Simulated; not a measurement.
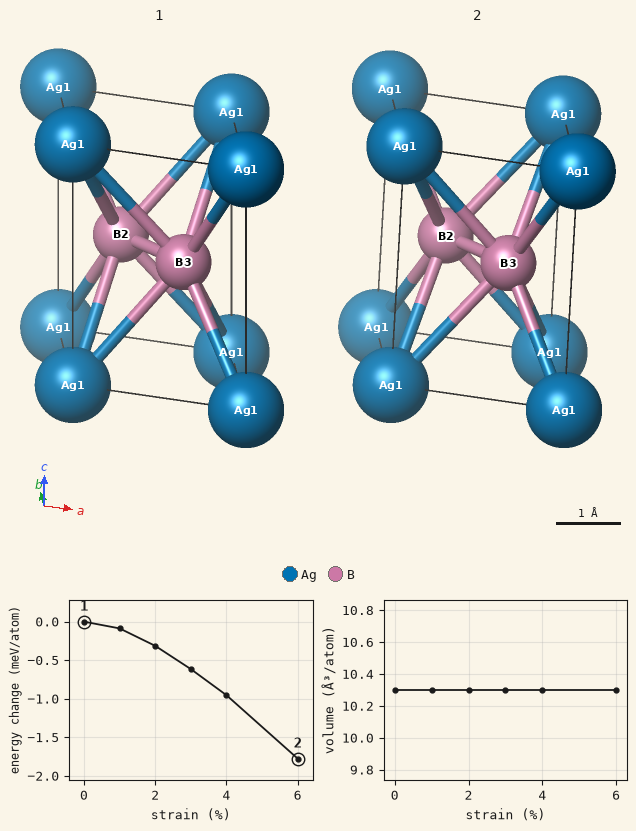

Members of a series of calculations on a crystal of AgB₂ (set up in P6/mmm), marked on the first curve. The picture is a ball-and-stick view of the cell of the calculation, seen from a free direction.

Level of theory: DFT PBEsol, scalar-relativistic, plane waves, PAW. (plane-wave cutoff 420 eV; k-point mesh 18 × 18 × 14; occupations gaussian; smearing width 0.1 eV; no spin polarisation)

Q: Describe the series.

A: Shear of c along a, cell held, atoms relaxed. 1 (strain 0.0 %): energy change 0.0 meV/atom, volume 10.30 Å³ per atom. 2 (strain 6.0 %): energy change −1.8 meV/atom, volume 10.30 Å³ per atom. The rest compares 1 with 2. The drawn cell changes at constant volume: a = b unchanged at 3.006 Å, c 3.948 → 3.956 Å (+0.2 %), α 90.0° → 91.7°, β 90.0° → 86.6°. Near-neighbour distances before and after: Ag–B 2.629 → 2.563 to 2.699 Å.

Time and hardware: 6 of the runs behind this (inputs of 3 atoms) took 7.9 to 79 s of wall time each (median 53 s), on one thread of Arm Neoverse V1 or Arm Neoverse V2. The hosts were shared, and the program was a development build.
